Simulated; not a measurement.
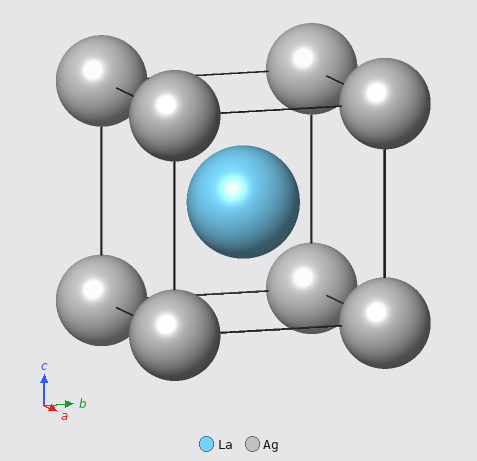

View slightly off an axis, drawn as a spheres-only model. The outline marks the simulation cell.

```
CELL_PARAMETERS angstrom
3.81867 0.00000 0.00000
0.00000 3.81867 0.00000
0.00000 0.00000 3.81867
ATOMIC_POSITIONS crystal
La 0.50000 0.50000 0.50000
Ag 0.00000 0.00000 0.00000
```

Computational set-up: unnamed code, DFT, PAW plane waves, PBE, wavefunction cutoff 420 eV, k-point mesh 9×9×9, Fermi-Dirac smearing of 0.1 eV, no spin polarisation.

**Give the Bader charge of each element.**

La +1.20 e; Ag -1.20 e.

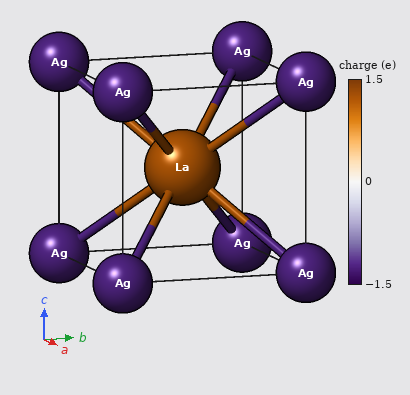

The atoms coloured by those charges.

About the cell: it is a structure as deposited in the Crystallography Open Database, scaled to 104.8 % of the listed volume, and it is unrelaxed. It went into a calculation with the program.

Timing: the run behind this (2 atoms in its input) took 14 s (wall time) on one thread of Arm Neoverse V1, with a peak memory of 0.36 GiB. The host was shared, so the time is rough. The program was a development build.
